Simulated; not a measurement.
System: C on Ga in GaP.

Starting cell:
```
CELL_PARAMETERS angstrom
0.00000 2.71920 2.71920
2.71920 0.00000 2.71920
2.71920 2.71920 0.00000
ATOMIC_POSITIONS crystal
Ga 0.00000 0.00000 0.00000
P 0.25000 0.25000 0.25000
```

Computed with an electronic-structure code: plane-wave DFT with PAW datasets, no spin-orbit coupling: charge states of a defect in a supercell, each relaxed, energies with the Fermi level at the host's valence band top, point-charge and alignment terms added, levels over that top; states with a carrier in a band of the host get no energy and no level, and a charge is named only where none of them lies lower; host gap over the whole zone. Level: PBEsol.

```csv
setting,value
host atoms in supercell,32
wave cutoff,420 eV
k mesh,2×2×2
k shift,"(0.5, 0.5, 0.5) (mesh steps)"
xc grid,2
gaussian smearing,0.02 eV
start displacement,0 Å
electrons started on,no chosen atoms
host gap,1.453 eV
```

Predict the formation energy of each charge state against the Fermi level.

The stable charge changes at 0.92 eV (+1/0) above the valence band top. Of the charges run, the lowest is +1 at the valence band top, +1 at mid-gap and 0 at the conduction band bottom, 1.45 eV higher. With the Fermi level at mid-gap the formation energy is 4.2 eV against the elements' standard states.

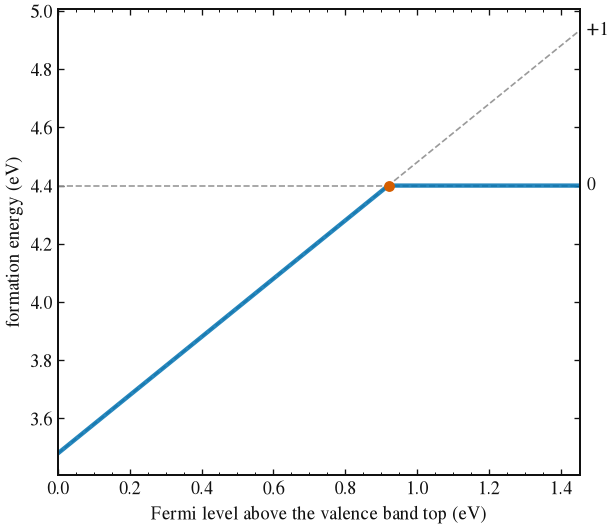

The thick line follows the lowest charge state; the axis spans the host's computed gap.

Keep in mind: fractional moment from partly filled bands; no random start, atoms held to the supercell's symmetry; potential alignment in doubt; small supercell.

Wall times with 32 atoms in the input: PBEsol single point, 5.8 s; PBEsol relaxation (2 runs), 22 to 56 s each. They ran on 8 threads of AMD EPYC 7B13 (Zen 3). Launch command: `dft run input.yaml --threads 8 --pin off --max-ram 16384MiB --backend cpu --events-out ev --progress --plain --runs-dir out`. The times give a sense of scale, and aren't a controlled comparison. The machines were shared, so the times are rough. The program was a development build.
